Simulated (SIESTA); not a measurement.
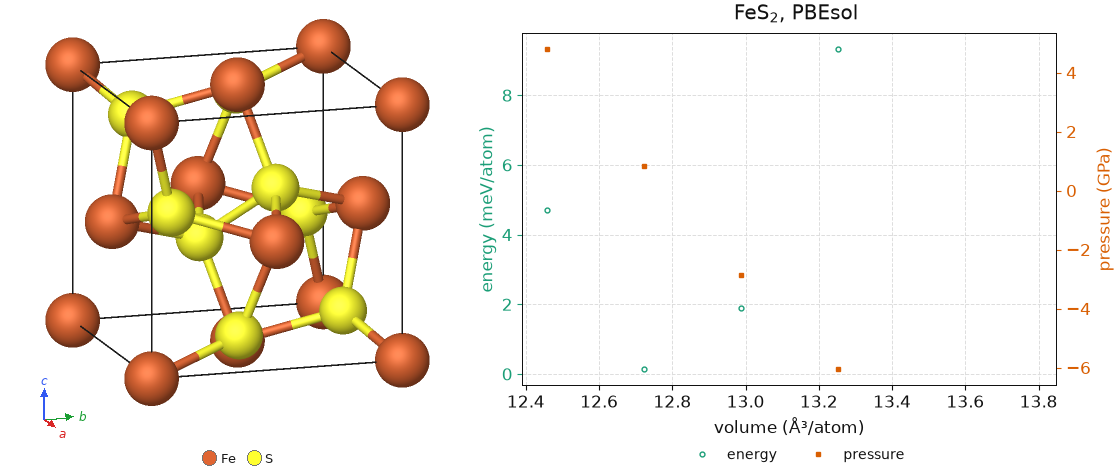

The plot gives the computed energy and pressure against volume for FeS₂, space group Pa-3 (No. 205). The conventional cell is drawn beside the plot.

Cell as given: a = 5.418 Å, b = 5.418 Å, c = 5.418 Å, α = 90.00°, β = 90.00°, γ = 90.00°; 12 atoms.

Method: DFT in numerical atomic orbitals with pseudopotentials, collinear spins; energies at scaled volumes of the given cell, shape and fractions fixed, counted from the fit's minimum, third-order Birch-Murnaghan fit (SIESTA 5.4.2). Level: PBEsol, collinear spin.

k mesh 4×4×4; occupations Fermi–Dirac; smearing width 0.05 eV; potentials PseudoDojo 0.4 standard, converted to PSML, two zetas on semicore shells; program settings basis DZP, mesh cutoff 800 Ry.

The points at volume 13.52 Å³/atom and 13.78 Å³/atom are left out of the plot. What values does the calculation give there?

| volume (Å³/atom) | energy (meV/atom) | pressure (GPa) |
| --- | --- | --- |
| 13.52 | 21.78 | −8.93 |
| 13.78 | 38.66 | −11.43 |

Note: mulliken charges of long orbitals; short basis over semicore shells; the atomic fractions, and in a volume scan the shape, are frozen while scaling, which makes layered, chain and framework solids too stiff.

Run time: the PBEsol equation of state behind this (12 atoms in its input) took 35 min of wall time on one thread of Intel Xeon 6975P-C (Granite Rapids). The host was shared with other jobs, which can slow a run.
